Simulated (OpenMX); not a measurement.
# Energy of ZnNi along an even scaling of the cell

System: ZnNi (Pm-3m, 2 atoms in the cell).
Method: Kohn-Sham DFT of a periodic cell, PBE, OpenMX 2013 PBE set, spin-polarised (OpenMX 3.8.5).

The 7 runs differ only in the geometry, by an even scaling of the cell at fixed fractional positions. The structure derives from an entry of the Crystallography Open Database.

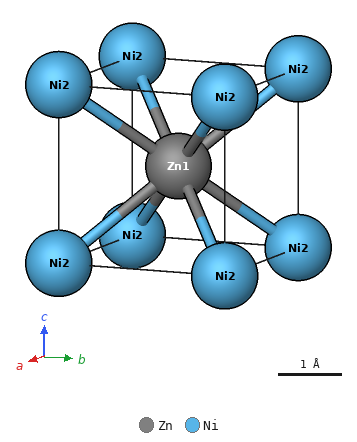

Figure 1. The structure of run 4 (ball-and-stick view of the cell of the calculation, seen slightly off an axis; atoms are numbered from 1 in the order of the input).

**Input of run 4**
```
System.CurrrentDirectory             ./
System.Name                          ZnNi
DATA.PATH                            ./DFT_DATA13
level.of.stdout                      1
level.of.fileout                     0
Species.Number                       2
<Definition.of.Atomic.Species
  Zn  Zn6.0H-s3p2d1          Zn_PBE13H
  Ni  Ni6.0H-s3p2d1          Ni_PBE13H
Definition.of.Atomic.Species>

Atoms.Number                         2
Atoms.SpeciesAndCoordinates.Unit     FRAC
<Atoms.SpeciesAndCoordinates
    1  Zn    0.5000000000    0.5000000000    0.5000000000  10.000 10.000
    2  Ni    0.0000000000    0.0000000000    0.0000000000   9.500  8.500
Atoms.SpeciesAndCoordinates>

Atoms.UnitVectors.Unit               Ang
<Atoms.UnitVectors
     2.9083000000    0.0000000000    0.0000000000
     0.0000000000    2.9083000000    0.0000000000
     0.0000000000    0.0000000000    2.9083000000
Atoms.UnitVectors>

scf.XcType                           GGA-PBE
scf.SpinPolarization                 on
scf.ElectronicTemperature            580.226
scf.energycutoff                     350.0
scf.maxIter                          160
scf.EigenvalueSolver                 band
scf.Kgrid                            9 9 9
scf.Mixing.Type                      rmm-diisk
scf.Init.Mixing.Weight               0.01
scf.Min.Mixing.Weight                0.001
scf.Max.Mixing.Weight                0.2
scf.Mixing.History                   40
scf.Mixing.StartPulay                15
scf.criterion                        1.0e-8
scf.stress.tensor                    on
MD.Type                              nomd
```

Command:
```bash
openmx ZnNi.dat -nt 1 > ZnNi.std
```

Run 3 has the same physical settings and fractional positions; its lattice vectors (Å) are:
```
   2.888781    0.000000    0.000000
   0.000000    2.888781    0.000000
   0.000000    0.000000    2.888781
```

**Results, with one run withheld**

```tsv
run	volume per atom (Å³)	free energy per atom, from the lowest run given (meV)
1	11.562	36.76
2	11.808	18.70
3	12.054	?
4	12.300	1.37
5	12.545	0.00
6	12.791	2.85
7	13.037	9.57
```

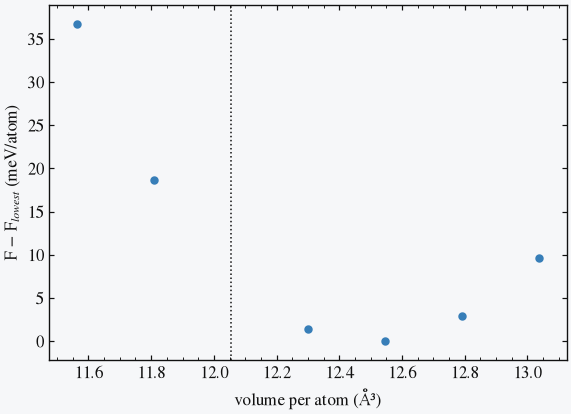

Figure 2. Free energy per atom of the runs given; the dotted line marks run 3.

What should run 3 give?

A cubic polynomial in V^(−2/3) (the Birch–Murnaghan form), fitted to the 6 runs given, misses them by at most 0.14 meV per atom. With x = V^(−2/3) − 0.18745 Å⁻², it reads F = 0.94421 + 1234.8 x + 3.724e+05 x² + 2.1682e+06 x³ (meV per atom). At run 3 it gives 7.25 meV per atom, and the run itself gives 7.21. The fit has its minimum at 12.490 Å³ per atom, where V d²F/dV² gives 142 GPa: the bulk modulus at this level, since symmetry fixes the shape and the positions.

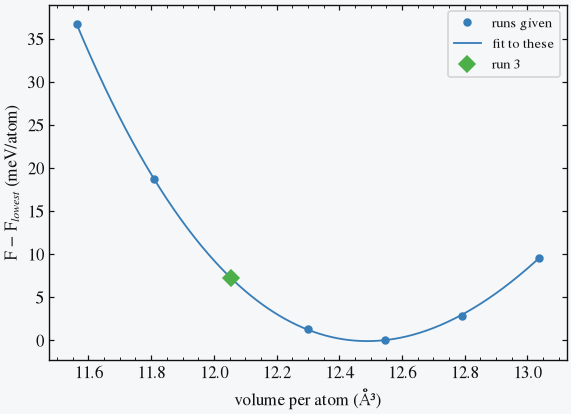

Figure 3. The fit and the withheld run.

**Some lines of the output (run 3)**
```
[...]
  Cell_Volume =    162.682258444925 (Bohr^3)
        Total energy (Hartree) at MD = 1
   kloop=0
   kloop=1
   kloop=364
```

Notes: With a small basis of atomic orbitals these values can differ much from converged plane-wave results.

Run times: 7 timed runs behind this (PBE single point; inputs of 2 atoms) took 2.3 to 3.2 min of wall time each (median 2.9 min), on one thread of AMD EPYC 7R43 (Zen 3). The hosts were shared with other jobs, which can slow a run.
